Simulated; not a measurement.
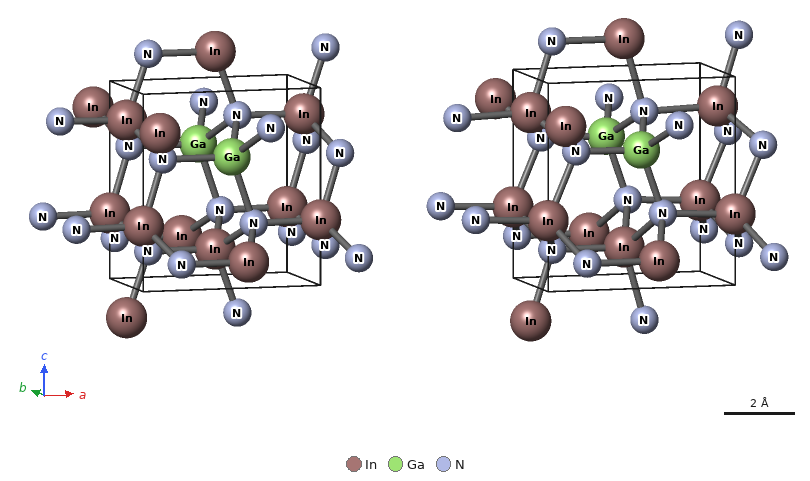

Two geometries of solid In₃GaN₄ (a generated structure, set up in Pm) (coarse preliminary run), drawn at one scale. One is the start of a relaxation, the other its converged end. Style: ball-and-stick. Shown: the cell of the calculation, slightly off an axis.

Level of theory: DFT r2SCAN, scalar-relativistic, plane waves, PAW. (plane-wave cutoff 500 eV; k-point mesh 4 × 6 × 4; occupations gaussian; smearing width 0.1 eV; no spin polarisation; cell and atoms relaxed; force threshold 0.05 eV/Å; at most 60 steps)

Which one is relaxed?

Answer. The right one is the relaxed one. Case: Al → In on all its sites, cell and atoms relaxed. An N atom moves most relative to the cell: 0.22 Å along +a. By element the largest moves are N 0.22 Å, In 0.06 Å, Ga 0.01 Å. The volume changes by +16.7 %, with a 5.298 → 5.588 Å (+5.5 %), b 3.286 → 3.446 Å (+4.9 %), c 5.690 → 6.002 Å (+5.5 %). Some distances before and after: In–N 1.973 → 2.205 Å, In–N 1.989 → 2.191 Å, In–N 1.985 → 2.162 Å, In–N 2.000 → 2.150 Å. Among the angles between lasting bonds that change: Ga–N–Ga 107.9° → 115.9°, N–Ga–N 107.9° → 115.9°, In–N–In 112.1° → 104.8°. The space group stays Pm (No. 6). Over 4 accepted moves (5 points after the start) the energy falls by 360 meV per atom. Largest force component: 4.1 eV/Å at the start, 0.013 eV/Å at the end. The pressure goes from 38.75 to 0.10 GPa. The SCF was repeated once at an unchanged geometry on a basis and grid sized afresh for the cell, which shifted the energy by 1.3 meV per atom at most. The run took 93 s on 2 threads of Oxide Virtual Turin-like Processor (Zen 5) (shared host), peak memory 0.7 GiB.
